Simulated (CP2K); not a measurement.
System: zincblende MgS, space group F-43m (No. 216), 2 atoms in the primitive cell. The cell is scaled uniformly. Level of theory: r2SCAN, POTENTIAL_UZH S GTH-SCAN-q6, Mg GTH-SCAN-q10; TZVP-MOLOPT-SCAN-GTH basis, no spin polarisation, no spin-orbit coupling, 8×8×8 k mesh; code CP2K 2026.2.

At a = 5.666 Å the lowest conduction levels at the points plotted lie 4.00 eV (Γ), 4.96 eV (X), 6.00 eV (L) and 6.14 eV (K) above the valence top at Γ.

Q: How does each level move from a = 5.551 Å to a = 5.777 Å?

A: Γ falls by 0.64 eV, X rises by 0.15 eV, L falls by 0.48 eV and K rises by 0.03 eV. Straight lines against ln V have slopes of −5.3 eV at Γ, +1.3 eV at X, −4.0 eV at L and +0.2 eV at K. The lowest is the one at Γ, over the whole range, so among these points the gap stays direct.

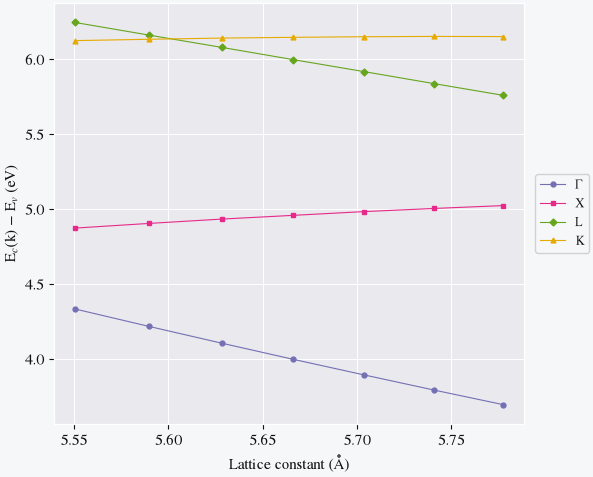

Lowest conduction level at each named k point, counted from the valence-band top at Γ.

```csv
cell,Γ (eV),X (eV),L (eV),K (eV)
a = 5.551 Å,4.33,4.87,6.24,6.12
a = 5.590 Å,4.22,4.90,6.16,6.13
a = 5.628 Å,4.10,4.93,6.08,6.14
a = 5.666 Å,4.00,4.96,6.00,6.14
a = 5.704 Å,3.89,4.98,5.92,6.15
a = 5.741 Å,3.79,5.00,5.84,6.15
a = 5.777 Å,3.69,5.02,5.76,6.15
```

The basis of atomic orbitals isn't converged, which shifts gaps and empty levels. LDA, GGA and most meta-GGA functionals understate gaps. The usual form of MgS is rocksalt.

Run times: 7 timed runs behind this (r2SCAN single point; inputs of 2 atoms) took 24 to 34 s of wall time each (median 27 s), on one thread of Arm Neoverse V2. Launch command: `OMP_NUM_THREADS=1 cp2k.psmp -i mgs_eos.inp -o mgs_eos.out`. The hosts were shared with other jobs.
